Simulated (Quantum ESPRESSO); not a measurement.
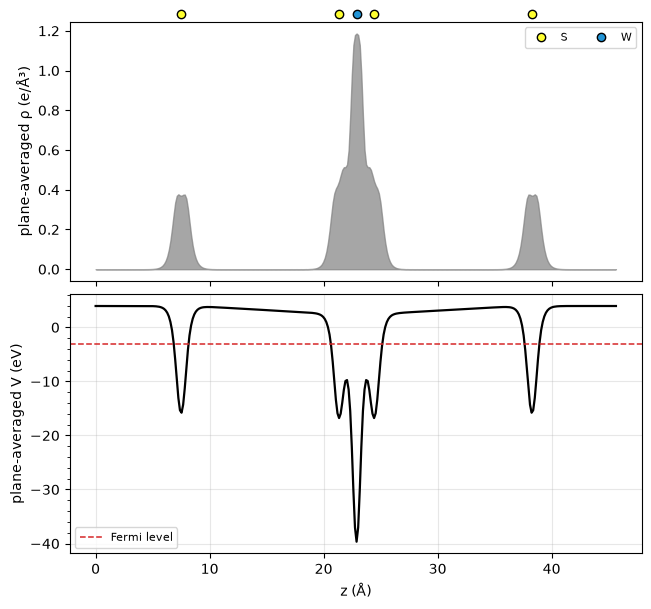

*WS$_{4}$ (slab). Plane average of the electrostatic potential energy of an electron and of the valence pseudo-density across the slab. Circles mark the heights of the atoms.*

Method: Quantum ESPRESSO 7.5, Kohn-Sham DFT of a periodic cell, PBE, PseudoDojo 0.4.1 SR PBE standard.

The density is the valence pseudo-density of a pseudopotential calculation; it isn't the true density close to the nuclei.

Question: How far above the Fermi level of the calculation is the vacuum level?

Answer: 7.0 eV.

Question: What are the slab's thickness and the vacuum gap?

Answer: The outermost nuclei are 30.8 Å apart, in 5 atomic planes; the rest of the cell's height, 15.0 Å, is vacuum.

Time and hardware: the Quantum ESPRESSO run behind this took 7.1 min of wall time on 2 MPI ranks of Arm Neoverse V1. The host was shared with other jobs.
